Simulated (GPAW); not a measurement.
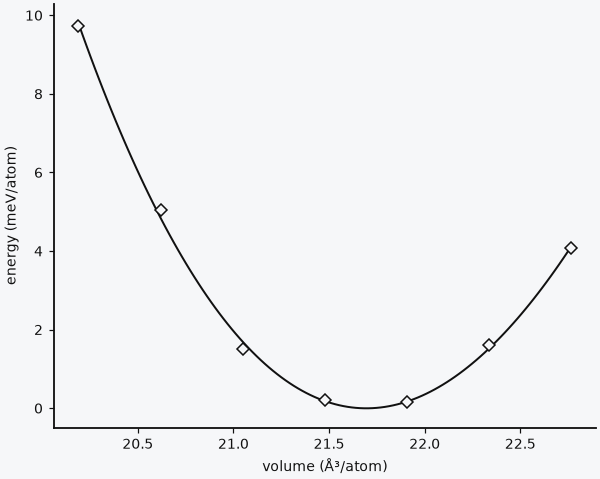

The figure shows the energy against volume for NaCl, space group Pm-3m (No. 221).

The given structure:
```xyz
2
Lattice="3.5022 0.0000 0.0000 0.0000 3.5022 0.0000 0.0000 0.0000 3.5022" Properties=species:S:1:pos:R:3 pbc="T T T"
Cl    1.7511    1.7511    1.7511
Na    0.0000    0.0000    0.0000
```

How it was computed, with GPAW 26.7.0: PAW DFT in plane waves, on a grid or in atomic orbitals, no spin polarisation; energies at scaled volumes of the given cell, shape and fractions fixed, counted from the fit's minimum, third-order Birch-Murnaghan fit. Level: PBE.

k mesh 6×6×6; occupations Fermi–Dirac; smearing width 0.05 eV; potentials JTH PAW 2.0; wave cutoff 800 eV; program settings basis pw.

This calculation gives: equilibrium volume 21.70 Å³/atom and bulk modulus 26.9 GPa.

Now Na is replaced by Tl on all its sites, which gives TlCl in the same structure. The second calculation uses wave cutoff 600 eV. What happens?

The equilibrium volume rises from 21.70 to 29.70 Å³/atom (+37 %) and the bulk modulus falls from 26.9 to 20.6 GPa (−23 %).

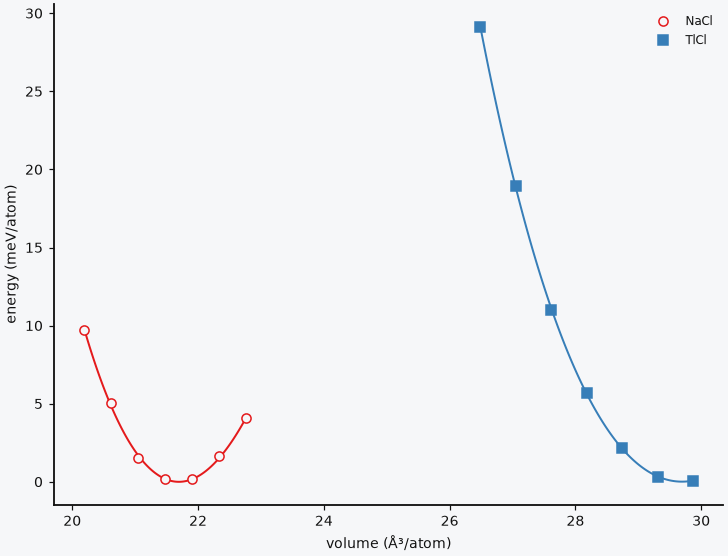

The two results together.

For NaCl, limits of the calculation: outside data set cut short.

For TlCl, limits of the calculation: outside data set cut short; spin-orbit coupling left out, heavy elements.

V0 and the bulk modulus come from third-order Birch–Murnaghan fits.

Cost: of two timed runs behind this (PBE equation of state; inputs of 2 atoms), the shorter took 61 s of wall time and the longer 93 s, on one thread of AMD EPYC 7R43 (Zen 3) or Arm Neoverse V2. The hosts were shared with other jobs, which can slow a run.
